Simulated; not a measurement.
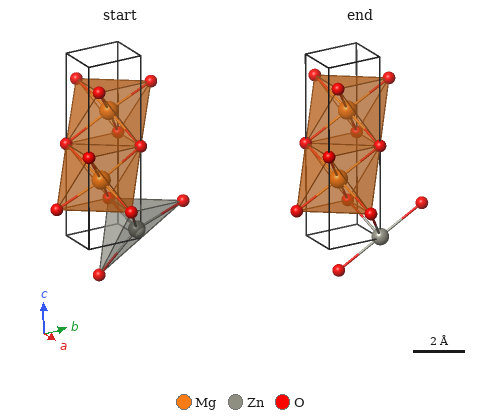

The structure of solid Mg2ZnO3 (built on the database structure type) before (left) and after (right) a relaxation, at one scale.

The picture is a polyhedral view of the cell of the calculation, seen slightly off an axis.

Case: shaken.

Level of theory: DFT, PBEsol, plane waves, PAW.

The input:
```yaml
crystal:
  lattice:
    - [3.0152306742, -0.0250488422, -0.0016536283]
    - [-1.5293082708, 2.6409353631, 0.0110015759]
    - [-0.0040319453, 0.0286464195, 7.3377059003]
  atoms:
    - { symbol: Mg, position: [0.2850077048, 0.6961036355, 0.6633486236] }
    - { symbol: Mg, position: [0.68921684, 0.3739805235, 0.3329640235] }
    - { symbol: Zn, position: [-0.0546357823, -0.0514610926, 0.0470230364] }
    - { symbol: O, position: [0.3045850671, 0.6858249108, 0.1843915355] }
    - { symbol: O, position: [0.607435256, 0.3690976324, 0.8063560428] }
    - { symbol: O, position: [-0.0198515522, 0.0101529632, 0.5007600343] }
kpoints:
  mp_grid: { grid: [6, 6, 2] }
hamiltonian:
  xc: pbesol
scf:
  occupations: { method: fermi_dirac, width: 0.05 }
relax:
  f_tol: 0.01
  cell: {}
  max_steps: 120
```

Launched with:
```bash
dft run input.yaml --threads 2 --pin off --max-ram 2211MiB --backend cpu --events-out ev --progress --plain --runs-dir out
```

> What changed between the two?

The largest move relative to the cell is that of Zn3, 0.35 Å along [1 3 −2]. Largest moves by element: Zn 0.35 Å, O 0.24 Å, Mg 0.15 Å. The volume changes by −2.3 %, with a 3.015 → 2.997 Å (−0.6 %), b 3.052 → 2.997 Å (−1.8 %), c 7.338 → 7.306 Å (−0.4 %), α 89.6° → 90.0°, γ 120.6° → 120.0°. Among the contacts that change: Zn3–O5 2.664 → 2.135 Å, Mg2–Zn3 2.578 → 2.990 Å, Zn3–O5 (another image) 2.474 → 2.135 Å, Zn3–O4 1.924 → 2.135 Å. New near contacts form: Zn3–O5 (2.66 → 2.13 Å). Among the angles between lasting bonds that change: O4–Zn3–O5 158.0° → 180.0°, Mg1–O5–Zn3 161.0° → 178.6°, Zn3–O4–Zn3 102.2° → 89.1°. The space group (tolerance 0.01 Å) goes from P1 (No. 1) to P-3m1 (No. 164). After 6 accepted moves (8 points after the start) the energy has fallen by 1.272 eV per cell of the calculation. The largest force component goes from 4.7 to 0.00027 eV/Å. The pressure goes from 3.46 to −0.01 GPa. At 2 points the geometry stayed and the basis and grid were re-selected for the new cell (energy shift of 5.3 meV per cell of the calculation at most each time). Cost: 29 s on 2 threads of Arm Neoverse V1, with other jobs on the host, peak memory 0.35 GiB.
